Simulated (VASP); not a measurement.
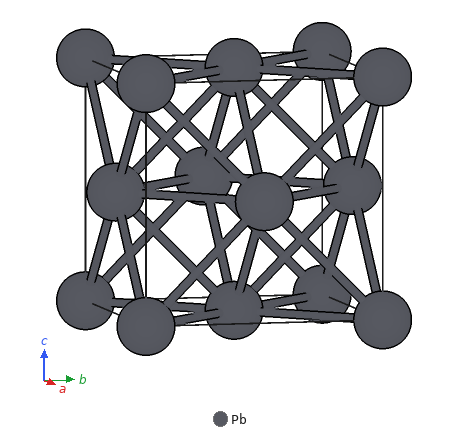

Pb, face-centred cubic (Cu type), space group Fm-3m (No. 225), a = 4.950 Å, b = 4.950 Å, c = 4.950 Å, α = 90.00°, β = 90.00°, γ = 90.00°. The crystal in a ball-and-stick representation, seen slightly off an axis. The lines enclose the conventional unit cell; boundary atoms appear with their images. This one geometry was run with six functionals. The cell is a measured structure from the Crystallography Open Database.

Alike in all runs: VASP 6.6.1; cutoff 520 eV; k mesh 9 × 9 × 9 on the run's cell of 1 atom; occupations fermi-dirac, width 0.05 eV; no spin polarisation; no spin-orbit coupling. LDA runs use LDA potentials, the others PBE ones. All runs are metallic. Two further levels without a band path are left out.

| level | pressure (GPa) |
| --- | --- |
| LDA | -2.1 |
| BLYP | 6.0 |
| rSCAN | 1.3 |
| RPBE | ? |
| LAK | 6.3 |
| SCAN | 0.3 |

Question: What does RPBE give?

Answer: Pressure 3.8 GPa. That is between rSCAN and BLYP in pressure.

Question: Order the levels by the equilibrium volume that these pressures point to, smallest first.

Answer: LDA (-2.1 GPa), SCAN (0.3 GPa), rSCAN (1.3 GPa), RPBE (3.8 GPa), BLYP (6.0 GPa), LAK (6.3 GPa). A higher pressure at one volume points to a larger equilibrium volume, as long as the bulk moduli are alike; rows a few tenths of a GPa apart can't be told apart.

Caveat: rows whose functional differs from that of their potentials carry a shift in pressure and volume, which can reorder them; spin-orbit coupling is left out, which matters for Pb, in volumes and forces too.

Wall time of the runs: RPBE band structure, 24 s; LDA band structure, 30 s; BLYP band structure, 47 s; LAK band structure, 1.9 min; SCAN band structure, 2.3 min; rSCAN band structure, 2.4 min. They ran on one MPI rank of various AMD EPYC and Intel Xeon processors. Launch command: `mpirun -np 1 vasp_std > vasp.out`. Each time covers all that its run computed. The hosts were shared with other jobs.
